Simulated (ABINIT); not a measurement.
CdSe

```xyz
2
Lattice="-3.0703 0.0000 -3.0703 -3.0703 3.0703 0.0000 0.0000 3.0703 -3.0703" Properties=species:S:1:pos:R:3 pbc="T T T"
Cd   -6.0977    3.0573   -3.0620
Se   -1.5758    1.5438   -1.4825
```

Space group P1; a cell that goes back to a database of computed crystals (as listed there, or changed since), not necessarily the ambient phase; not relaxed (largest force 0.5 eV/Å).

Level of theory: Kohn-Sham DFT of a periodic cell, PBE, JTH PAW PBE v2.0 (ABINIT 10.8.3).

**What will maps of the valence pseudo-density show?**

Cd–Se (2.70 Å): ρ is about 0.34 e/Å³ halfway.

**Does the calculation make it a metal, or give it a gap?**

It is gapped, with a Kohn–Sham gap of 0.51 eV on the k-point mesh (the band edges may lie off the mesh, which would make the gap smaller).

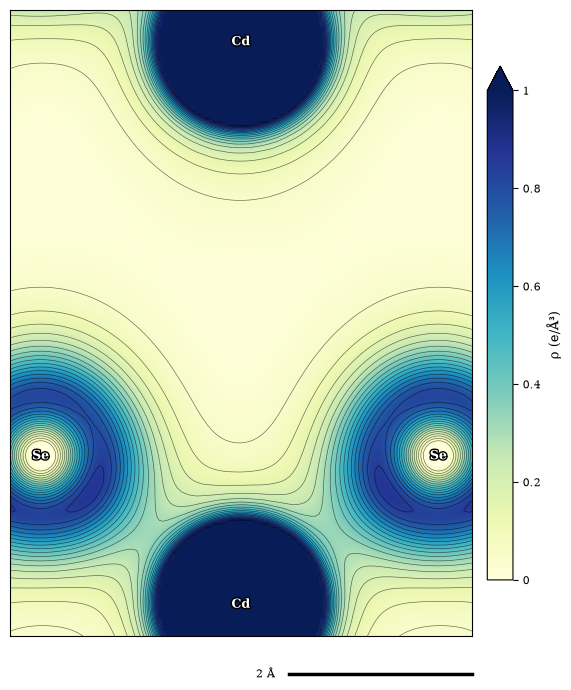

Computed valence pseudo-density on the (11̄0) plane of the conventional cell. 

Core electrons are frozen (PAW), and the valence fields are smoothed inside the atomic spheres.

Cost: the PBE single point behind this (2 atoms in its input) needed 6.1 min on one thread of Intel Xeon Platinum 8488C (Sapphire Rapids). The command was `abinit run.abi > log 2>&1`. The host was shared with other jobs.
